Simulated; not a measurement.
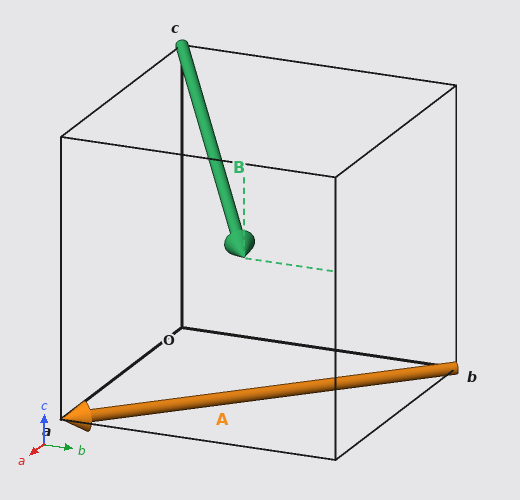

For Na2Te, the input geometry of an electronic-structure calculation (not necessarily at equilibrium): each arrow starts at a corner of the unit cell and ends on its surface; where a tip isn't a corner, dashed lines run from it parallel to the axes. All values are computed from the atomic coordinates in the standard setting (tolerance 0.002 Å).

a = 7.266 Å, b = 7.266 Å, c = 7.266 Å, α = 90.00°, β = 90.00°, γ = 90.00°.

Q: Which lattice directions are drawn?

A: Arrow A runs from (0, 1, 0) to (1, 0, 0), so [1 −1 0]; Arrow B runs from (0, 0, 1) to (1, 2/3, 2/3), so [3 2 −1].

Q: How long is the vector ua + vb + wc in each case, and what angles do the directions make?

A: A 10.276 Å; B 27.187 Å. A–B: 79.1°.

The run behind this (3 atoms in its input) took 20 s on one thread (processor not recorded). The program was a development build.
